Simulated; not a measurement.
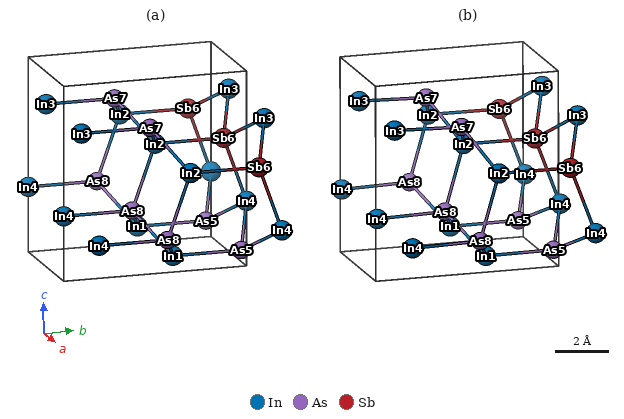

The structure of solid In₄SbAs₃ (set up in Pm) before (left) and after (right) a relaxation, at one scale.

A ball-and-stick model of the cell of the calculation, repeated 2 × 1 × 1 with one cell outlined, seen slightly off an axis.

Case: 1 of 4 As sites taken by Sb, cell and atoms relaxed.

Level of theory: DFT PBE, scalar-relativistic, plane waves, PAW. (plane-wave cutoff 420 eV; k-point mesh 8 × 6 × 6; occupations gaussian; smearing width 0.1 eV; no spin polarisation; cell and atoms relaxed; force threshold 0.015 eV/Å; at most 60 steps)

Question: What changed between the two?

Answer: The run was cut off at its time limit before it had confirmed the relaxation, so the last structure need not be the relaxed one. The energy falls by 0.186 eV per cell of the calculation in 2 geometry steps. Largest force component: 0.99 eV/Å at the start, 0.056 eV/Å at the end. Pressure: 0.34 GPa at the start and −0.09 GPa at the end. The largest move relative to the cell is that of In2, 0.14 Å along −b. By element the largest moves are In 0.14 Å, As 0.05 Å, Sb 0.03 Å. The volume changes by +0.2 %, with a 4.444 → 4.447 Å (+0.1 %), b 7.305 → 7.312 Å (+0.1 %), c 7.697 → 7.702 Å (+0.1 %), α 90.0° → 90.1°. Some distances before and after: In2–Sb6 2.735 → 2.858 Å, In4–Sb6 2.725 → 2.844 Å, In3–Sb6 2.725 → 2.814 Å, In3–As5 2.725 → 2.658 Å. Among the angles between lasting bonds that change: Sb6–In3–Sb6 109.3° → 104.4°, In3–Sb6–In3 109.3° → 104.4°, Sb6–In2–As8 109.7° → 105.6°. The space group stays Pm (No. 6).

The PBE cell relaxation behind this (8 atoms in its input) was stopped at its time limit after 7.9 min of wall time on one thread of AMD EPYC 7R43 (Zen 3), with a peak memory of 1.3 GiB. Launch command: `dft run input.yaml --threads 1 --pin off --max-ram 2560MiB --backend cpu --events-out ev --progress --plain --runs-dir out`. The host was shared, and the program was a development build.
